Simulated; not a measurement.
System: rocksalt CsI, space group Fm-3m (No. 225), 2 atoms in the primitive cell, relaxed with r2SCAN.

```cif
data_structure
_symmetry_space_group_name_H-M 'Fm-3m'
_symmetry_Int_Tables_number 225
_cell_length_a 7.7855
_cell_length_b 7.7855
_cell_length_c 7.7855
_cell_angle_alpha 90.000
_cell_angle_beta 90.000
_cell_angle_gamma 90.000
_cell_volume 471.91
loop_
_atom_site_label
_atom_site_type_symbol
_atom_site_symmetry_multiplicity
_atom_site_Wyckoff_symbol
_atom_site_fract_x
_atom_site_fract_y
_atom_site_fract_z
_atom_site_occupancy
Cs1 Cs 4 a 0.00000 0.00000 0.00000 1
I1 I 4 b 0.50000 0.00000 0.00000 1
```

Computed with an electronic-structure code: PBE, built-in PAW set, no spin polarisation, no spin-orbit coupling, 6×6×6 k mesh, 420 eV cutoff, Fermi-Dirac smearing of 0.02 eV.

Predict the main features of the density of states.

There is a gap; over the k points computed it is 3.93 eV (direct to within 0.02 eV). Within the window shown, the tallest peak of the filled states lies 6.7 eV under the valence-band top, at about 10 states per eV and cell.

Spin-orbit coupling is left out, which matters for Cs and I. LDA, GGA and most meta-GGA functionals understate gaps. The usual form of CsI is CsCl-type.

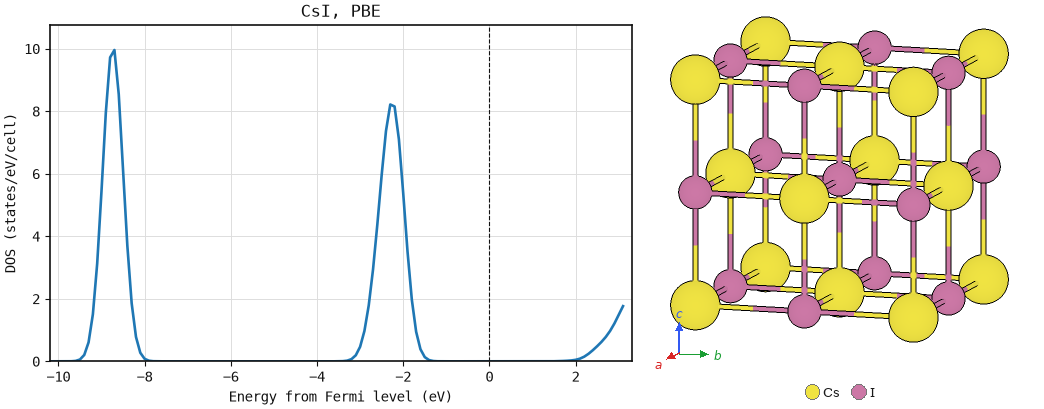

Density of states, beside the structure. Energies are counted from the Fermi level. The DOS curve is built from the levels of the k mesh with Gaussians 0.55 eV wide, which also blur the band edges; ripples of that width can come from the mesh.

A run of the PBE band structure behind this (2 atoms in its input) needed 2.5 s of wall time on 2 threads of Arm Neoverse V1. Command: `dft run input.yaml --threads 2 --pin off --max-ram 2211MiB --backend cpu --events-out ev --progress --plain --runs-dir out`. The host was shared with other jobs. The program was a development build.
